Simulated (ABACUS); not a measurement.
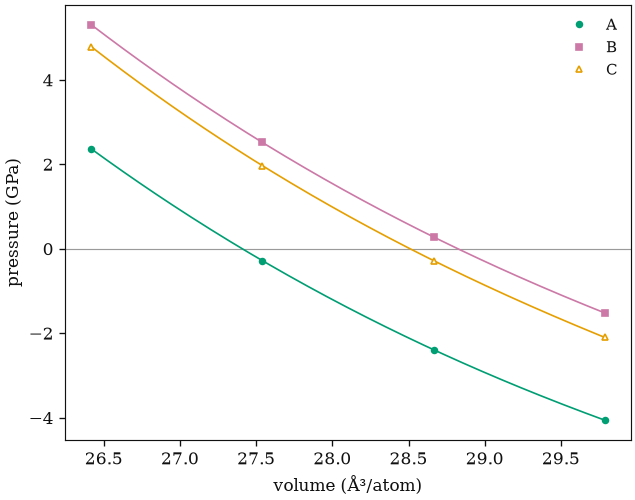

The plot gives the computed pressure against volume, with one curve for each functional, for CdSe (space group P6_3mc). The labels are replaced by letters. In alphabetical order the cases are: AM05; LDA; PBEsol.

Calculation (ABACUS 3.10.1): DFT in plane waves or numerical atomic orbitals with pseudopotentials, no spin polarisation; energies at scaled volumes of the given cell, shape and fractions fixed, counted from the fit's minimum, third-order Birch-Murnaghan fit. All runs: no spin polarisation.

| setting | value |
| --- | --- |
| k mesh | 5×5×3 |
| occupations | Fermi–Dirac |
| smearing width | 0.05 eV |
| potentials | PseudoDojo NC SR 0.4.1 PBE standard |
| wave cutoff | 1401 eV |
| density cutoff | 5606 eV |

Question: Which letter stands for which functional?

Answer: A: LDA; B: AM05; C: PBEsol.

Note: home made orbitals; shape and atomic fractions are frozen while scaling, which makes layered, chain and framework solids too stiff.

Cost: 12 of the runs behind this (ABACUS; inputs of 4 atoms) took 5.2 to 7.4 s of wall time each (median 6.1 s), on 4 MPI ranks of Intel Xeon 6975P-C (Granite Rapids). The hosts were shared with other jobs.
